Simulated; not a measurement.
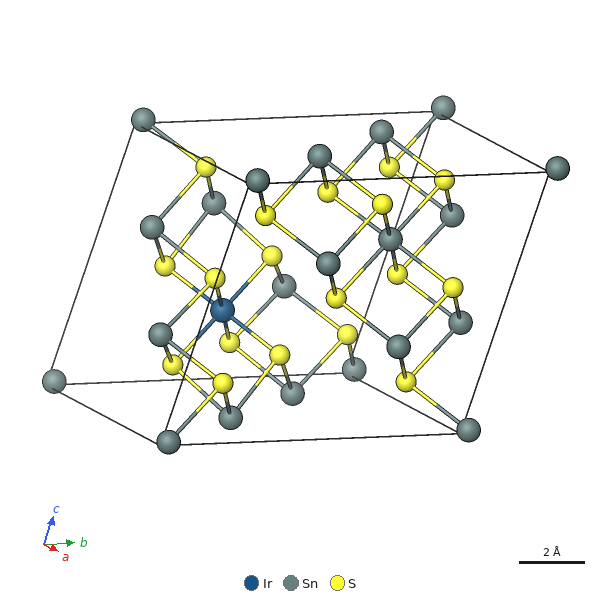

A ball-and-stick rendering, viewed from a general direction. The frame is the supercell; atoms at its boundary are shown with their periodic copies. The host is SnS2, in a cell of 27 sites, and the cell is neutral.

Q: How does this supercell depart from the perfect host?

A: Iridium on a tin site (a substitutional impurity). It is bonded to six S in an octahedral arrangement at about 2.4 Å.

Level of theory and settings: unnamed code, DFT PBE, scalar-relativistic, plane waves, PAW, E_cut = 420 eV, a 2×2×2 mesh of k-points, Gaussian smearing of 0.01 eV, collinear spins.

Q: Is a magnetic moment found?

A: Yes, 1.0 μB in the cell.

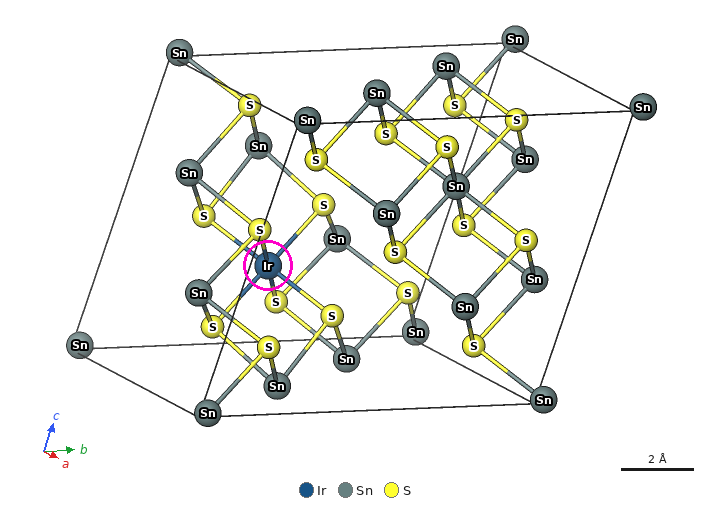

The same cell with a ring at the defect's site.

The atoms were relaxed in the host's cell with the program, DFT PBE, scalar-relativistic, plane waves, PAW.

The PBE relaxation behind this (27 atoms in its input) took 4.8 min of wall time on 4 threads of virtual AMD Turin (Zen 5), with a peak memory of 2.5 GiB. The machine was shared with other jobs. The program was a development build.
